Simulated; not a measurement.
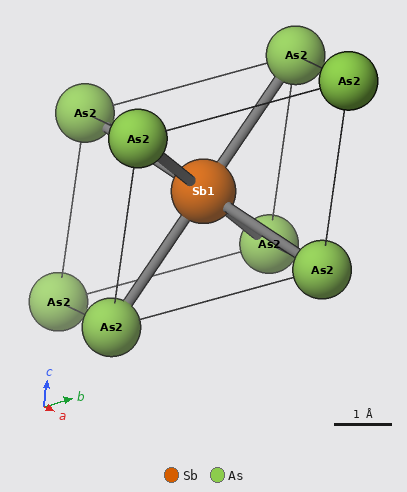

*The structure as given in the input (ball-and-stick view of the reduced cell, seen slightly off an axis; atoms are numbered from 1 in the order of the input).*

**Single-point calculation of SbAs**

The run: single-point calculation of SbAs (R-3m, 2 atoms in the cell). Method and program: DFT, r2SCAN, plane waves, PAW, no spin polarisation.

The structure derives from an entry of the Crystallography Open Database. The geometry comes from this level: r2SCAN. It belongs to a series of runs on one base structure; here: own cell. Figures and captions count atoms from 1; the log counts them from 0 in places.

**Log**
```
scf.n_extra_bands = 4 over 15 filled bands (N_el = 30.0): the run solves 19 bands
Engine: dft, aarch64-unknown-linux-gnu
Pseudopotentials: kind: paw
Pseudopotential: Sb, paw, valence charge 15, recommended cutoff 500 eV (meta_gga), Sb.paw
Pseudopotential: As, paw, valence charge 15, recommended cutoff 500 eV (meta_gga), As.paw
Functional definition: r2SCAN
  parameter k0 = 0.174
  parameter k1 = 0.065
  parameter a1 = 4.9479
  exchange = r2scan_x(k0 = k0, k1 = k1, a1 = a1)
  correlation = r2scan_c
Crystal: 2 atoms, lattice volume = 48.922 Å³
Basis set: ecut = 500 eV, 1243 PW (Γ), exchange–correlation on 128×128×128 points (64 copies of the dense FFT grid, shifted against one another)
Bands: 19, of which v1, the nominal top of the filled ones, is band 15 counted from 1 (14 counted from 0)
Symmetry: 12 space group operations
Space group: R-3m (ITA 166), of the structure as read, at distance tolerance 3.7e-5 Å
k-points: 32 of 216
Non-local potential: Sb, projectors of the file, l = 0: 2, l = 1: 2, l = 2: 2, l = 3: 2
Non-local potential: As, projectors of the file, l = 0: 2, l = 1: 2, l = 2: 3, l = 3: 1
PAW form: soft (Blöchl's): semilocal exchange-correlation on the pseudo side does not see the compensation charge
PAW frozen core: Sb, regenerated for the run's functional (the file was generated under x = pbe(κ = 0.804, μ = 0.2195149727645171), c = pbe(β = 0.06672455060314922))
PAW frozen core: As, regenerated for the run's functional (the file was generated under x = pbe(κ = 0.804, μ = 0.2195149727645171), c = pbe(β = 0.06672455060314922))
PAW one-centre angular grid: Sb, 590 points (default); XC on 160 Gauss nodes
PAW one-centre angular grid: As, 590 points (default); XC on 160 Gauss nodes
Initial density: superposition of atomic densities (neutral atoms: chi_scale 0, normalization atom), corrected by the library's trained network
Initial wavefunctions: pseudopotential atomic-orbital guess
Functional: x = r2scan, c = r2scan; τ floored in thin density (d = 2e-4 eV/Å³)
SCF iter   1: F=—  HF=-11363.514949 eV  |F-HF|=—  |Δ(HF+E_count)|=         —  Δρ=4.70e-3  dr2=1.25e-2  dr2_τ=1.25e-3  ethr=1.77e-3  ⟨swp⟩=6.4  Hψ=3113  notcnv=0
preconditioner: auto → none  [insulator: Δε(μ)=0.140 eV  Ē_g=9.986 eV  σ=0.020 eV  W_gap=0.56  n_scr=14 (ndim 8)  ℏωp=16.8 eV  f_vac=0.001  D(μ)=1.23/eV (n_scr^D=8)  ε∞_Penn≈3.8]
SCF iter   2: F=—  HF=-11363.526346 eV  |F-HF|=—  |Δ(HF+E_count)|=   1.14e-2  Δρ=2.22e-3  dr2=1.78e-3  dr2_τ=8.26e-5  ethr=4.16e-5  ⟨swp⟩=3.0  Hψ=1573  notcnv=0
SCF iter   3: F=—  HF=-11363.526166 eV  |F-HF|=—  |Δ(HF+E_count)|=   1.80e-4  Δρ=1.08e-3  dr2=2.87e-4  dr2_τ=7.54e-6  ethr=5.92e-6  ⟨swp⟩=2.4  Hψ=1203  notcnv=0
SCF iter   4: F=—  HF=-11363.526280 eV  |F-HF|=—  |Δ(HF+E_count)|=   1.14e-4  Δρ=3.58e-4  dr2=2.75e-5  dr2_τ=1.12e-6  ethr=9.58e-7  ⟨swp⟩=2.0  Hψ=698  notcnv=0
SCF iter   5: F=—  HF=-11363.526281 eV  |F-HF|=—  |Δ(HF+E_count)|=   9.54e-7  Δρ=6.05e-5  dr2=1.32e-6  dr2_τ=3.86e-8  ethr=9.17e-8  ⟨swp⟩=2.2  Hψ=1079  notcnv=0
SCF iter   6: F=-11363.526281 eV  HF=-11363.526281 eV  |F-HF|=6.18e-10  |Δ(HF+E_count)|=   4.94e-8  Δρ=9.90e-6  dr2=2.88e-8  dr2_τ=7.94e-10  ethr=3.33e-10  ⟨swp⟩=4.0  Hψ=2401  notcnv=0
SCF 1 converged in 6 iterations: F = -11363.526281 eV  dr2 = 2.88e-8
  greatest PAW one-centre occupation: 0.999 electrons in one spin orbital (limit 2), on the As atom at site 1 (counted from 0), in its partial waves of l = 2
```

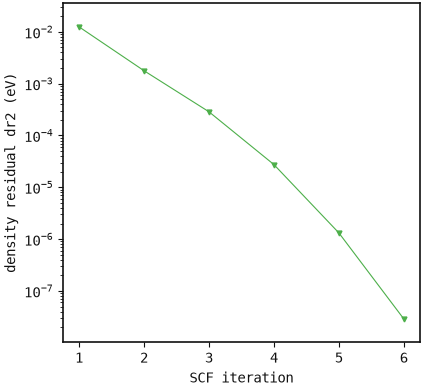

*Convergence of the self-consistent field: density residual dr2 against the SCF iteration.*

The residual falls at every step.

```
SCF converged after 6 iterations
Free energy (F): -11363.526281 eV
Harris-Foulkes:  -11363.526281 eV  (|F-HF|=6.18e-10)
Internal energy: -11363.524914 eV  (E = F + TS)
E sigma→0 (E₀):  -11363.525598 eV
Entropy (-TS):   -0.001367 eV (-0.684 meV/atom)
Fermi energy:    11.048532 eV
--- Per-component energies (eV) ---
  E_band       = -401.944705
  E_kinetic    = 308.384599
  E_local      = -3150.912328  (includes V_loc(G=0)·N_el)
  E_nonlocal   = -307.609075
  E_hartree    = 1604.389731
  E_xc         = -201.435067
  E_vxc        = -187.134946  (∫ρ·V_xc dr)
  E_paw        = -6448.597958  (= ΣΔE_a)
  E_vpaw       = -284.833504  (= ΣTr[D̂ρ^β])
  E_aug_tail   = -0.000006  (compensation charges beyond the density's cutoff)
  E_vtau       = 11.381962  (kinetic-family band-sum trace: ∫τ·v_τ [+ j·A + Jᵃ·Aᵃ] dr)
  E_ewald      = -3166.793437
  E_core_change = -0.951371  (= ΣΔE_core)
  E_smearing   = -0.001367  (= −TS)
  E_closure    = 0.000000  (closes the sum)
  Σ components = -11363.526281   (vs F -11363.526281, Δ=0.00e0)
--- Forces (eV/Å), atoms counted from 1 ---
  atom   1  Sb    -0.00000000     0.00000000     0.00000000
  atom   2  As    -0.00000000     0.00000000     0.00000000
  max |Σ_I F_I| component: 4.21e-29 eV/Å
--- Stress (GPa, compression-positive) ---
        0.123638       0.000000      -0.000000
        0.000000       0.123638      -0.000000
       -0.000000      -0.000000      -0.318104
  P = ⅓ Tr σ = -0.0236 GPa (-0.236 kbar)
--- Band table (eV; the first three rows and the last of 32) ---
  k-point 0: bands = ["-25.6472", "-25.6472", "-25.6407", "-25.6374", "-25.6374", "-19.4050", "-19.4048", "-19.4048", "-19.4042", "-19.4042", "-3.5185", "6.0017", "8.6998", "8.8808", "8.8808", "14.7259", "14.7259", "14.8038", "16.4340"]
  k-point 1: bands = ["-25.6470", "-25.6469", "-25.6405", "-25.6372", "-25.6371", "-19.4063", "-19.4060", "-19.4039", "-19.4029", "-19.4025", "-3.1670", "4.4525", "8.8000", "8.9447", "9.7412", "13.3823", "13.4036", "13.7666", "16.6380"]
  k-point 2: bands = ["-25.6465", "-25.6464", "-25.6401", "-25.6370", "-25.6365", "-19.4094", "-19.4089", "-19.4030", "-19.3993", "-19.3985", "-2.1428", "2.0173", "9.1383", "9.2453", "10.4850", "11.5399", "11.5645", "12.3866", "18.1075"]
  k-point 31: bands = ["-25.6460", "-25.6460", "-25.6402", "-25.6367", "-25.6367", "-19.4105", "-19.4105", "-19.4030", "-19.3973", "-19.3973", "-0.9887", "0.2121", "9.7618", "9.7618", "10.6016", "10.6016", "10.9522", "11.8256", "20.5236"]
```

The run was set up as follows.

**Input file**
```yaml
crystal:
  lattice:
    - [2.0430915067, 1.1795794314, 3.3833100885]
    - [-2.0430915067, 1.1795794314, 3.3833100885]
    - [0.0, -2.3591588627, 3.3833100885]
  atoms:
    - { symbol: Sb, position: [0.5, 0.5, 0.5] }
    - { symbol: As, position: [0.0, 0.0, 0.0] }
kpoints:
  mp_grid: { grid: [6, 6, 6] }
hamiltonian:
  xc: r2scan
scf:
  occupations: { method: fermi_dirac, width: 0.02 }
  n_extra_bands: 4
output:
  forces: true
  stress: true
  eigenvalues: true
```

Run as:
```bash
dft run input.yaml --threads 2 --pin off --max-ram 2764MiB --backend cpu --events-out ev --progress --plain --runs-dir out
```

**Results in brief**

| quantity | value |
| --- | --- |
| outcome | converged |
| space group (tolerance 0.01 Å) | R-3m (166) |
| electrons treated | 30 |
| free energy | −11363.5263 eV |
| Fermi energy | 11.049 eV |
| band gap | none (metallic) |
| pressure | −0.02 GPa |
| largest force (length of the vector) | under 0.001 eV/Å |
| hardware | 2 threads of Arm Neoverse N1, 98 GiB of memory available, shared host |
| wall time | 4.8 s (CPU time 9.3 s) |
| peak memory | 0.47 GiB |
